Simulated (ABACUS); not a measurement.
**KI: band-structure run**

System: KI (Fm-3m, 2 atoms in the cell).
Method: Kohn-Sham DFT of a periodic cell, PBEsol, SPMS ONCV 1.0 PBE, no spin polarisation (ABACUS 3.10.1).

The structure derives from an entry of the Crystallography Open Database. It belongs to a series of runs on one base structure; here: bands on the converged density.

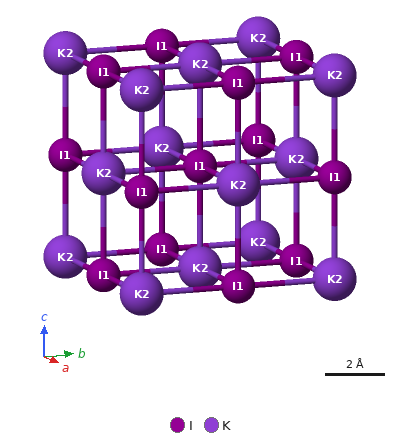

The structure as given in the input (ball-and-stick view of the cell 4 times as large as that of the calculation, set on its symmetry axes, seen slightly off an axis; atoms are numbered from 1 in the order of the input). An atom can appear more than once, as a periodic image. Near neighbours in the periodic cell (some may lie outside the picture): I has 6 K at 3.53 Å; K has 6 I at 3.53 Å.

**Key numbers**

```csv
quantity,value
outcome,converged
space group (tolerance 0.01 Å),Fm-3m (225)
electrons treated,16
Fermi energy,3.788 eV
gap on the band path,3.80 eV
hardware,"4 threads of Intel Xeon (Sapphire Rapids), 32 GiB of memory available, shared host"
wall time,25 s (CPU time 98 s)
peak memory,0.6 GiB
```

**Input**
```
INPUT_PARAMETERS
suffix              KI
calculation         nscf
basis_type          pw
pseudo_dir          ./
symmetry            -1
dft_functional      pbesol
ecutwfc             74.0
pseudo_rcut         7
nspin               1
nbands              18
ks_solver           dav
smearing_method     fd
smearing_sigma      0.00367493
scf_thr             1e-08
scf_nmax            100
mixing_type         broyden
mixing_beta         0.7
init_chg            file
pw_diag_thr         1e-07
out_band            1
kpar                4
```

**File STRU**
```
ATOMIC_SPECIES
I 126.9045 53_I_7_2.3_2.5_pbe_n_v1.0.upf
K 39.0983 19_K_9_2.2_2.7_pbe_n_v1.0.upf

LATTICE_CONSTANT
1.8897261246

LATTICE_VECTORS
-3.5327750000 0.0000000000 3.5327750000
0.0000000000 3.5327750000 3.5327750000
-3.5327750000 3.5327750000 0.0000000000

ATOMIC_POSITIONS
Direct

I
0.0
1
0.5000000000 0.5000000000 0.5000000000 1 1 1

K
0.0
1
0.0000000000 0.0000000000 0.0000000000 1 1 1
```

**File KPT**
```
K_POINTS
12
Line
0.00000000 0.00000000 0.00000000 10 // G
0.50000000 0.00000000 0.50000000 10 // X
0.50000000 0.25000000 0.75000000 10 // W
0.37500000 0.37500000 0.75000000 10 // K
0.00000000 0.00000000 0.00000000 10 // G
0.50000000 0.50000000 0.50000000 10 // L
0.62500000 0.25000000 0.62500000 10 // U
0.50000000 0.25000000 0.75000000 10 // W
0.50000000 0.50000000 0.50000000 10 // L
0.37500000 0.37500000 0.75000000 1 // K
0.62500000 0.25000000 0.62500000 10 // U
0.50000000 0.00000000 0.50000000 1 // X
```

Launch command:
```bash
OMP_NUM_THREADS=1 mpirun -np 4 abacus > log
```

**The program's output**
```
ABACUS v3.10.1

               Atomic-orbital Based Ab-initio Computation at UStc

 ------------------------------------------------------------------------------------

 READING GENERAL INFORMATION
                           global_out_dir = OUT.KI/
                           global_in_card = INPUT
                               pseudo_dir = ./
                              orbital_dir =
                                    DSIZE = 4
                                    GSIZE = 1

 READING UNITCELL INFORMATION
                                    ntype = 2
                  lattice constant (Bohr) = 1.88973
              lattice constant (Angstrom) = 1

 READING ATOM TYPE 1
                               atom label = I
                      L=0, number of zeta = 1
                      L=1, number of zeta = 1
                      L=2, number of zeta = 1
             number of atom for this type = 1

 READING ATOM TYPE 2
                               atom label = K
                      L=0, number of zeta = 1
                      L=1, number of zeta = 1
                      L=2, number of zeta = 1
             number of atom for this type = 1

                        TOTAL ATOM NUMBER = 2
DIRECT COORDINATES
    atom                   x                   y                   z     mag                  vx                  vy                  vz
taud_I1            0.5000000000        0.5000000000        0.5000000000  0.0000        0.0000000000        0.0000000000        0.0000000000
taud_K1            0.0000000000        0.0000000000        0.0000000000  0.0000        0.0000000000        0.0000000000        0.0000000000

                          Volume (Bohr^3) = 595.079
                             Volume (A^3) = 88.1815

 Lattice vectors: (Cartesian coordinate: in unit of a_0)
             -3.53277                  +0            +3.53277
                   +0            +3.53277            +3.53277
             -3.53277            +3.53277                  +0
 Reciprocal vectors: (Cartesian coordinate: in unit of 2 pi/a_0)
            -0.141532           -0.141532           +0.141532
            +0.141532           +0.141532           +0.141532
            -0.141532           +0.141532           -0.141532
 The esolver type has been set to : ksdft_pw

                PAO radial cut off (Bohr) = 7

 Read in pseudopotential file is 53_I_7_2.3_2.5_pbe_n_v1.0.upf
                     pseudopotential type = NC
          exchange-correlation functional = PBE
                 nonlocal core correction = 1
                        valence electrons = 7
                                     lmax = 2
                           number of zeta = 2
                     number of projectors = 6
                           L of projector = 0
                           L of projector = 0
                           L of projector = 1
                           L of projector = 1
                           L of projector = 2
                           L of projector = 2
 XC functional updated to : pbesol
          exchange-correlation functional = PBESOL
                PAO radial cut off (Bohr) = 7

 Read in pseudopotential file is 19_K_9_2.2_2.7_pbe_n_v1.0.upf
                     pseudopotential type = NC
          exchange-correlation functional = PBE
                 nonlocal core correction = 1
                        valence electrons = 9
                                     lmax = 2
                           number of zeta = 3
                     number of projectors = 6
                           L of projector = 0
                           L of projector = 0
                           L of projector = 1
                           L of projector = 1
                           L of projector = 2
                           L of projector = 2
 XC functional updated to : pbesol
          exchange-correlation functional = PBESOL
     initial pseudo atomic orbital number = 9

 SETUP THE ELECTRONS NUMBER
             electron number of element I = 7
       total electron number of element I = 7
             electron number of element K = 9
       total electron number of element K = 9
            AUTOSET number of electrons:  = 16
                           occupied bands = 8
                                   NBANDS = 18
                                   NLOCAL = 18

%%%%%%%%%%%%%%%%%%%%%%%%%%%%%%%%%%%%%%%%%%%%%%%%%%%%%%%%%%%%%%%%%%%%%%%%%%%%%%%%%%%%%%%%%%%%%%%%%%%%%%%%%%
 Warning: the number of valence electrons in pseudopotential > 1 for K: [Ar] 4s1
 Pseudopotentials with additional electrons can yield (more) accurate outcomes, but may be less efficient.
 If you're confident that your chosen pseudopotential is appropriate, you can safely ignore this warning.
%%%%%%%%%%%%%%%%%%%%%%%%%%%%%%%%%%%%%%%%%%%%%%%%%%%%%%%%%%%%%%%%%%%%%%%%%%%%%%%%%%%%%%%%%%%%%%%%%%%%%%%%%%

 SETUP THE PLANE WAVE BASIS
 energy cutoff for charge/potential (unit:Ry) = 296
            fft grid for charge/potential = [ 54, 54, 54 ]
                        fft grid division = [ 1, 1, 1 ]
        big fft grid for charge/potential = [ 54, 54, 54 ]
                                     nbxx = 157464
                                     nrxx = 157464

 SETUP PLANE WAVES FOR CHARGE/POTENTIAL
                    number of plane waves = 51253
                         number of sticks = 1813

 PARALLEL PW FOR CHARGE/POTENTIAL
     PROC   COLUMNS(POT)             PW
        1           1813          51253
 --------------- sum -------------------
        1           1813          51253
                            number of |g| = 449
                                  max |g| = 26.7618
                                  min |g| = 0

----------- Double Check Mixing Parameters Begin ------------
mixing_type: broyden
mixing_beta: 0.7
mixing_gg0: 1
mixing_gg0_min: 0.1
mixing_ndim: 8
----------- Double Check Mixing Parameters End ------------

 SETUP K-POINTS
                                    nspin = 1
                                   nkstot = 102
K-POINTS DIRECT COORDINATES
 KPOINTS    DIRECT_X    DIRECT_Y    DIRECT_Z  WEIGHT
       1  0.00000000  0.00000000  0.00000000  1.0000
       2  0.05000000  0.00000000  0.05000000  1.0000
       3  0.10000000  0.00000000  0.10000000  1.0000
       4  0.15000000  0.00000000  0.15000000  1.0000
       5  0.20000000  0.00000000  0.20000000  1.0000
       6  0.25000000  0.00000000  0.25000000  1.0000
       7  0.30000000  0.00000000  0.30000000  1.0000
       8  0.35000000  0.00000000  0.35000000  1.0000
       9  0.40000000  0.00000000  0.40000000  1.0000
      10  0.45000000  0.00000000  0.45000000  1.0000
      11  0.50000000  0.00000000  0.50000000  1.0000
      12  0.50000000  0.02500000  0.52500000  1.0000
      13  0.50000000  0.05000000  0.55000000  1.0000
      14  0.50000000  0.07500000  0.57500000  1.0000
      15  0.50000000  0.10000000  0.60000000  1.0000
      16  0.50000000  0.12500000  0.62500000  1.0000
      17  0.50000000  0.15000000  0.65000000  1.0000
      18  0.50000000  0.17500000  0.67500000  1.0000
      19  0.50000000  0.20000000  0.70000000  1.0000
      20  0.50000000  0.22500000  0.72500000  1.0000
      21  0.50000000  0.25000000  0.75000000  1.0000
      22  0.48750000  0.26250000  0.75000000  1.0000
      23  0.47500000  0.27500000  0.75000000  1.0000
      24  0.46250000  0.28750000  0.75000000  1.0000
      25  0.45000000  0.30000000  0.75000000  1.0000
      26  0.43750000  0.31250000  0.75000000  1.0000
      27  0.42500000  0.32500000  0.75000000  1.0000
      28  0.41250000  0.33750000  0.75000000  1.0000
      29  0.40000000  0.35000000  0.75000000  1.0000
      30  0.38750000  0.36250000  0.75000000  1.0000
[... 72 further k points ...]

           k-point number in this process = 26
       minimum distributed K point number = 25

[... K-POINTS CARTESIAN COORDINATES: 26 rows ...]

[... K-POINTS DIRECT COORDINATES: 26 rows ...]

 SETUP PLANE WAVES FOR WAVE FUNCTIONS
     energy cutoff for wavefunc (unit:Ry) = 74
              fft grid for wave functions = [ 54, 54, 54 ]
                    number of plane waves = 7727
                         number of sticks = 511

 PARALLEL PW FOR WAVE FUNCTIONS
     PROC   COLUMNS(POT)             PW
        1            511           7727
 --------------- sum -------------------
        1            511           7727

 SETUP NONLOCAL PSEUDOPOTENTIALS IN PLANE WAVE BASIS
 I non-local projectors:
 projector 1 L=0
 projector 2 L=0
 projector 3 L=1
 projector 4 L=1
 projector 5 L=2
 projector 6 L=2
 K non-local projectors:
 projector 1 L=0
 projector 2 L=0
 projector 3 L=1
 projector 4 L=1
 projector 5 L=2
 projector 6 L=2
      TOTAL NUMBER OF NONLOCAL PROJECTORS = 36

 Init Non-Local PseudoPotential table :
 Init Non-Local-Pseudopotential done.

                                     npwx = 6434

 Make real space PAO into reciprocal space.
       max mesh points in Pseudopotential = 701
     dq(describe PAO in reciprocal space) = 0.01
                                    max q = 1037

 number of pseudo atomic orbitals for I is 2
WARNING: norm of atomic wavefunction # 1 of atomic type I is 0.999992, renormalized
WARNING: norm of atomic wavefunction # 2 of atomic type I is 0.99941, renormalized

 number of pseudo atomic orbitals for K is 3
WARNING: norm of atomic wavefunction # 2 of atomic type K is 0.999999, renormalized
WARNING: norm of atomic wavefunction # 3 of atomic type K is 0.923641, renormalized

 -------------------------------------------
 NONSELF-CONSISTENT
 -------------------------------------------
                                 init_chg = file
 try to read charge from file
 Read in the charge density: OUT.KI//KI-CHARGE-DENSITY.restart

 PW ALGORITHM --------------- ION=   1  ELEC=   1--------------------------------

 k(1/102) Iter steps (avg)=16 threshold=1e-07
 k(2/102) Iter steps (avg)=21 threshold=1e-07
 k(3/102) Iter steps (avg)=18 threshold=1e-07

 k(4/102) Iter steps (avg)=16 threshold=1e-07
 k(5/102) Iter steps (avg)=16 threshold=1e-07
 k(6/102) Iter steps (avg)=17 threshold=1e-07

 k(7/102) Iter steps (avg)=19 threshold=1e-07
 k(8/102) Iter steps (avg)=22 threshold=1e-07
 k(9/102) Iter steps (avg)=26 threshold=1e-07
 k(10/102) Iter steps (avg)=27 threshold=1e-07

 k(11/102) Iter steps (avg)=20 threshold=1e-07
 k(12/102) Iter steps (avg)=30 threshold=1e-07
 k(13/102) Iter steps (avg)=30 threshold=1e-07
 k(14/102) Iter steps (avg)=30 threshold=1e-07
 k(15/102) Iter steps (avg)=19 threshold=1e-07
 k(16/102) Iter steps (avg)=23 threshold=1e-07
 k(17/102) Iter steps (avg)=23 threshold=1e-07
 k(18/102) Iter steps (avg)=23 threshold=1e-07
 k(19/102) Iter steps (avg)=25 threshold=1e-07
 k(20/102) Iter steps (avg)=21 threshold=1e-07
 k(21/102) Iter steps (avg)=23 threshold=1e-07
 k(22/102) Iter steps (avg)=22 threshold=1e-07
 k(23/102) Iter steps (avg)=21 threshold=1e-07
 k(24/102) Iter steps (avg)=22 threshold=1e-07
 k(25/102) Iter steps (avg)=21 threshold=1e-07
 k(26/102) Iter steps (avg)=20 threshold=1e-07
[... levels at 26 k points of this process ...]

 Density error is 0.00000000000
                          Error Threshold = 1.00000000000e-07
----------------------------------------------------------
     Energy           Rydberg                 eV
----------------------------------------------------------
 E_KohnSham     -85.6159643912       -1164.8649554849
 E_KS(sigma->0) -85.6159643912       -1164.8649554849
 E_Harris       -85.6159643912       -1164.8649554849
 E_band         -9.6305584737        -131.0304701639
 E_one_elec     -29.2132987157       -397.4673199094
 E_Hartree      18.8452409061        256.4026565063
 E_xc           -20.3242309850       -276.5253488642
 E_Ewald        -54.9236755966       -747.2749432176
 E_entropy(-TS) -0.0000000000        -0.0000000000
 E_descf        0.0000000000         0.0000000000
 E_exx          0.0000000000         0.0000000000
 E_Fermi        0.2784315350         3.7882553791
----------------------------------------------------------

 charge density convergence is achieved
 final etot is -1164.8649555 eV
 EFERMI = 3.7882553791 eV

 STATE ENERGY(eV) AND OCCUPATIONS    NSPIN == 1
 1/26 kpoint (Cartesian) = 0.0000 0.0000 0.0000 (6375 pws)
       1       -27.0307      0.0196078
       2       -10.5525      0.0196078
       3       -10.5525      0.0196078
       4       -10.5525      0.0196078
       5       -9.15570      0.0196078
       6        1.33685      0.0196078
       7        1.33685      0.0196078
       8        1.33685      0.0196078
       9        5.13723    3.76167e-14
      10        7.74309    8.73263e-37
      11        7.74309    8.73263e-37
      12        7.74309    8.73263e-37
      13        8.48950    2.87023e-43
      14        8.48950    2.87023e-43
      15        10.9411    1.45753e-64
      16        13.9946        0.00000
      17        13.9946        0.00000
      18        13.9946        0.00000

 2/26 kpoint (Cartesian) = -0.014153 0.0000 0.0000 (6371 pws)
       1       -27.0306      0.0196078
       2       -10.5577      0.0196078
       3       -10.5530      0.0196078
       4       -10.5530      0.0196078
       5       -9.14559      0.0196078
       6        1.27231      0.0196078
       7        1.32507      0.0196078
       8        1.32507      0.0196078
       9        5.22830    6.08645e-15
      10        7.66979    3.78338e-36
      11        7.80507    2.52808e-37
      12        7.80507    2.52808e-37
      13        8.50706    2.02015e-43
      14        8.54782    8.94028e-44
      15        11.0642    1.24216e-65
      16        13.6997    1.59620e-88
      17        13.7010    1.55298e-88
      18        13.7010    1.55296e-88

 3/26 kpoint (Cartesian) = -0.028306 0.0000 0.0000 (6359 pws)
       1       -27.0304      0.0196078
       2       -10.5714      0.0196078
       3       -10.5543      0.0196078
       4       -10.5543      0.0196078
       5       -9.11832      0.0196078
       6        1.10615      0.0196078
       7        1.29181      0.0196078
       8        1.29181      0.0196078
       9        5.47079    4.76550e-17
      10        7.48052    1.66670e-34
      11        7.98794    6.52214e-39
      12        7.98794    6.52214e-39
      13        8.55895    7.15670e-44
      14        8.71527    3.13973e-45
      15        11.4005    1.49150e-68
      16        13.0688    4.81767e-83
      17        13.2856    6.30699e-85
      18        13.2856    6.30692e-85

 4/26 kpoint (Cartesian) = -0.042460 0.0000 0.0000 (6390 pws)
       1       -27.0301      0.0196078
       2       -10.5888      0.0196078
       3       -10.5564      0.0196078
       4       -10.5564      0.0196078
       5       -9.08172      0.0196078
       6       0.895663      0.0196078
       7        1.24256      0.0196078
       8        1.24256      0.0196078
       9        5.79959    6.64006e-20
      10        7.23387    2.31311e-32
      11        8.28310    1.78123e-41
      12        8.28310    1.78123e-41
      13        8.64267    1.34126e-44
      14        8.96141    2.28554e-47
      15        11.8822    9.76434e-73
      16        12.3899    3.80057e-77
      17        12.8797    2.11566e-81
      18        12.8797    2.11566e-81

 5/26 kpoint (Cartesian) = -0.056613 0.0000 0.0000 (6390 pws)
       1       -27.0297      0.0196078
       2       -10.6046      0.0196078
       3       -10.5591      0.0196078
       4       -10.5591      0.0196078
       5       -9.04522      0.0196078
       6       0.691646      0.0196078
       7        1.18453      0.0196078
       8        1.18453      0.0196078
       9        6.15489    5.44613e-23
      10        6.97609    4.01074e-30
      11        8.67759    6.67158e-45
      12        8.67759    6.67158e-45
      13        8.75376    1.45403e-45
      14        9.21122    1.54586e-49
      15        11.8157    3.68860e-72
      16        12.4410    1.36662e-77
      17        12.5050    3.79574e-78
      18        12.5050    3.79573e-78

 6/26 kpoint (Cartesian) = -0.070766 0.0000 0.0000 (6374 pws)
       1       -27.0293      0.0196078
       2       -10.6149      0.0196078
       3       -10.5620      0.0196078
       4       -10.5620      0.0196078
       5       -9.01673      0.0196078
       6       0.525467      0.0196078
       7        1.12488      0.0196078
       8        1.12488      0.0196078
       9        6.49326    6.26724e-26
      10        6.73482    4.99915e-28
      11        8.88531    1.04709e-46
      12        9.15445    4.81137e-49
      13        9.15445    4.81137e-49
      14        9.34084    1.15675e-50
      15        11.4557    4.94100e-69
      16        12.1776    2.65192e-75
      17        12.1776    2.65192e-75
      18        12.9997    1.91683e-82

[... levels at 20 further k points ...]

 --------------------------------------------
 !FINAL_ETOT_IS -1164.864955484915 eV
 --------------------------------------------

 Output bands in file: OUT.KI/BANDS_1.dat
```

**Standard output**
```
ABACUS v3.10.1

               Atomic-orbital Based Ab-initio Computation at UStc

 dft_functional readin is: pbesol
 dft_functional in pseudopot file is: PBE
 Please make sure this is what you need
 dft_functional readin is: pbesol
 dft_functional in pseudopot file is: PBE
 Please make sure this is what you need

%%%%%%%%%%%%%%%%%%%%%%%%%%%%%%%%%%%%%%%%%%%%%%%%%%%%%%%%%%%%%%%%%%%%%%%%%%%%%%%%%%%%%%%%%%%%%%%%%%%%%%%%%
 Warning: the number of valence electrons in pseudopotential > 1 for K: [Ar] 4s1
 Pseudopotentials with additional electrons can yield (more) accurate outcomes, but may be less efficient.
 If you're confident that your chosen pseudopotential is appropriate, you can safely ignore this warning.
%%%%%%%%%%%%%%%%%%%%%%%%%%%%%%%%%%%%%%%%%%%%%%%%%%%%%%%%%%%%%%%%%%%%%%%%%%%%%%%%%%%%%%%%%%%%%%%%%%%%%%%%%

 UNIFORM GRID DIM        : 54 * 54 * 54
 UNIFORM GRID DIM(BIG)   : 54 * 54 * 54
 ---------------------------------------------------------
 ---------------------------------------------------------
 SPIN    KPOINTS         PROCESSORS  THREADS
 1       102             4           4
 ---------------------------------------------------------
 Use plane wave basis
 ---------------------------------------------------------
 ELEMENT NATOM       XC
 I       1
 K       1
 ---------------------------------------------------------
 Initial plane wave basis and FFT box
 ---------------------------------------------------------
 -------------------------------------------
 NONSELF-CONSISTENT :
 -------------------------------------------
 START CHARGE      : file
 ITER       ETOT/eV          EDIFF/eV         DRHO     TIME/s
 DA1     -1.16486496e+03   0.00000000e+00   0.0000e+00  24.00
```
